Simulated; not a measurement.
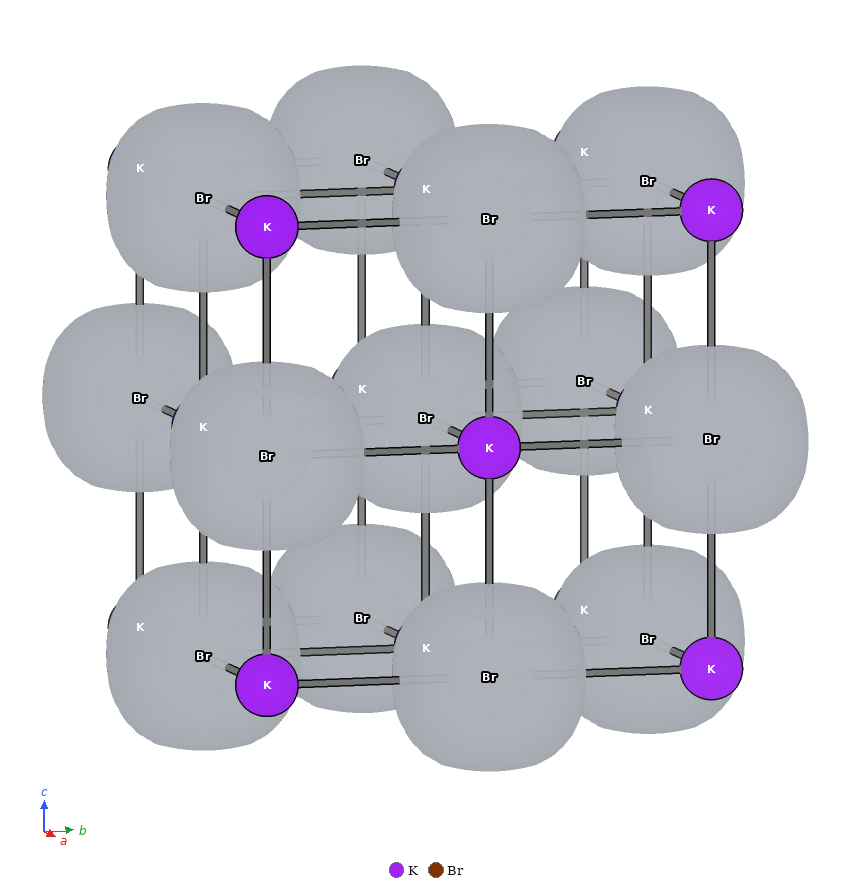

KBr. Isosurface of the electron localisation function at 0.7 (grey), seen slightly off an axis. Only the valence region is drawn (cores and ρ < 0.01 e/Å³ removed). Sticks mark near contacts.

Space group Fm-3m.

The calculation used DFT PBE, scalar-relativistic, plane waves, PAW.

In a PAW calculation such maps are meaningful between the atoms, not at the nuclei.

```xyz
8
Lattice="6.7009 0.0000 0.0000 0.0000 6.7009 0.0000 0.0000 0.0000 6.7009" Properties=species:S:1:pos:R:3 pbc="T T T"
K     0.0000    0.0000    0.0000
K     3.3504    3.3504    0.0000
K     3.3504    0.0000    3.3504
K     0.0000    3.3504    3.3504
Br    3.3504    0.0000    0.0000
Br    0.0000    3.3504    0.0000
Br    0.0000    0.0000    3.3504
Br    3.3504    3.3504    3.3504
```

Identify the bonds, lone pairs and shells in this picture.

Answer. At this value the surface marks out four regions wrapped around Br (the valence shell of each), counted in one cell of 8 atoms. Regions shared between cells count once.

Values along some short contacts:
K–Br (3.35 Å): the ELF is about 0.10 at the midpoint: a largely ionic contact.

Does the calculation give a band gap?

Answer. It is gapped, with a Kohn–Sham gap of 4.3 eV on the k-point mesh, an upper bound to the gap of this method.

A run of the PBE cell relaxation behind this (2 atoms in its input) needed 5.1 s (wall time) on one thread of Arm Neoverse V1. The command was `dft run input.yaml --threads 1 --pin off --max-ram 2560MiB --backend cpu --events-out ev --progress --plain --runs-dir out`. The host was shared with other jobs. The program was a development build.
